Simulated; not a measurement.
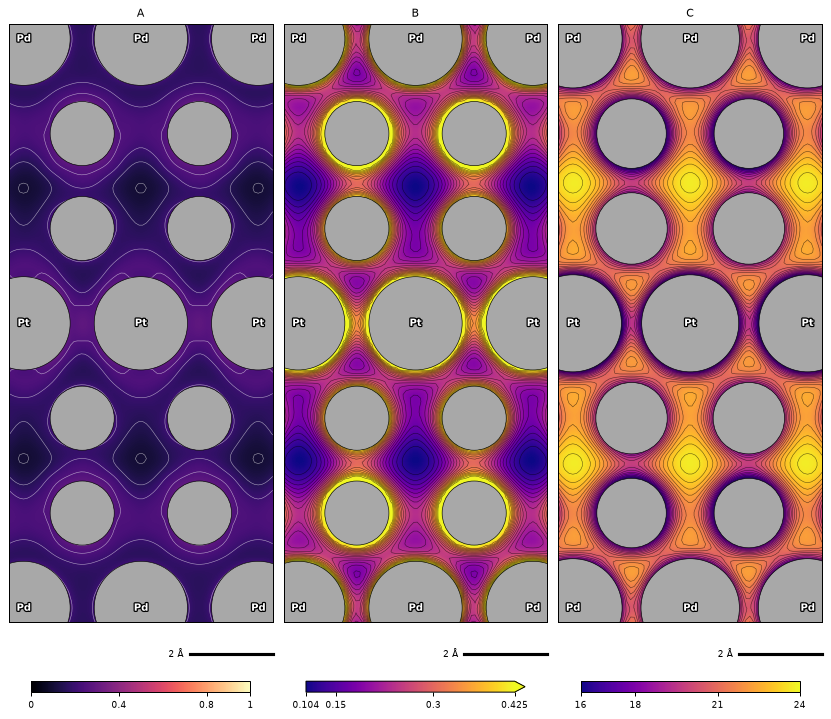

PdPt: 3 fields on the (100) plane of the conventional cell, with unlabelled colour scales. Grey discs cover the atomic cores.

Space group R-3m; a structure from a database of computed crystals, not necessarily the ambient phase.

Level of theory: Kohn-Sham DFT of a periodic cell, B3LYP, built-in PAW.

**The panels show electron localisation function, electrostatic potential energy of an electron and valence pseudo-density in some order. Assign them.**

Panel A: electron localisation function. Panel B: valence pseudo-density. Panel C: electrostatic potential energy of an electron (low next to the atoms, rising into the space between them). From the grid: Pt–Pt (2.82 Å): ρ at the midpoint is about 0.34 e/Å³; the ELF is about 0.30 at the midpoint; no shared electron pair shows on this line. Pd–Pd (2.82 Å): the density is about 0.25 e/Å³ at the midpoint; the ELF is about 0.15 at the midpoint: no shared electron pair shows on this line.

Time and hardware: the B3LYP cell relaxation behind this (2 atoms in its input) took 80 s on one NVIDIA H100 GPU, with 2 threads of AMD EPYC 7R13 (Zen 3). The host was shared, and the program was a development build.
